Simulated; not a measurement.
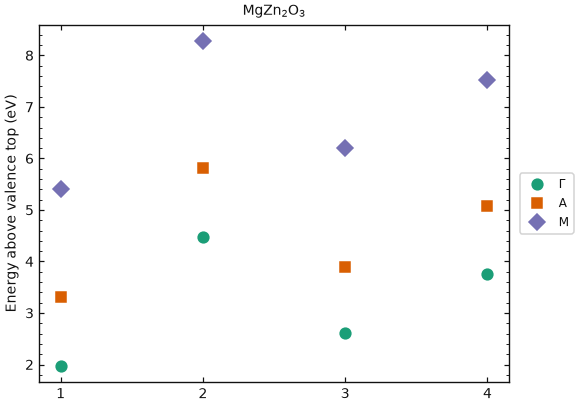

Lowest conduction level at each named k point, counted from the valence-band top at Γ, by several methods on one cell of MgZn2O3, space group P-3m1 (No. 164), 6 atoms in the cell, relaxed with r2SCAN; a = 3.006 Å, c = 7.343 Å (hexagonal axes). All runs are without spin-orbit coupling and carry no moments. The cell is at 7 GPa in PBE.

### Which column is which method? They are PBE0, r2SCAN, HSE06 and PBE.

1 is PBE; 2 is PBE0; 3 is r2SCAN; 4 is HSE06.

| method | program | Γ (eV) | A (eV) | M (eV) |
| --- | --- | --- | --- | --- |
| PBE | unnamed code | 1.97 | 3.31 | 5.40 |
| r2SCAN | unnamed code | 2.62 | 3.89 | 6.20 |
| HSE06 | unnamed code | 3.76 | 5.08 | 7.53 |
| PBE0 | unnamed code | 4.48 | 5.82 | 8.28 |

### Does HSE06 shift these levels rigidly from PBE?

The shifts are +1.79 eV at Γ, +1.77 eV at A and +2.13 eV at M, and at points that aren't plotted +2.03 eV (L), +2.26 eV (K) and +2.30 eV (H): over the named points that both runs hold, a spread of 0.53 eV on a mean of 2.05 eV, so one shift doesn't describe them.

Settings. PBE: built-in PAW set, 12×12×4 k mesh, 420 eV cutoff, Fermi-Dirac smearing of 0.02 eV. r2SCAN: built-in PAW set, 12×12×4 k mesh, 500 eV cutoff, fixed occupations. HSE06: built-in PAW set, 6×6×2 k mesh, 420 eV cutoff, fixed occupations. PBE0: built-in PAW set, 6×6×2 k mesh, 420 eV cutoff, fixed occupations.

The cell comes from a database of computed structures, and whether it is the stable form of this composition wasn't checked. r2SCAN, HSE06 and PBE0: the PAW data sets were made with another functional. LDA, GGA and most meta-GGA functionals understate gaps. HSE06 and PBE0: the k mesh is coarse, so the values aren't converged, least of all with exact exchange.

Wall-clock times with 6 atoms in the input: PBE band structure, 3 s; r2SCAN single point, 4.9 s; PBE0 single point, 31 s; HSE06 single point, 31 s. They ran on 4 threads of Arm Neoverse V1. Launch command: `dft run input.yaml --threads 4 --pin off --max-ram 6451MiB --backend cpu --events-out ev --progress --plain --runs-dir out`. The times give a sense of scale, and aren't a controlled comparison. The hosts were shared, and the program was a development build.
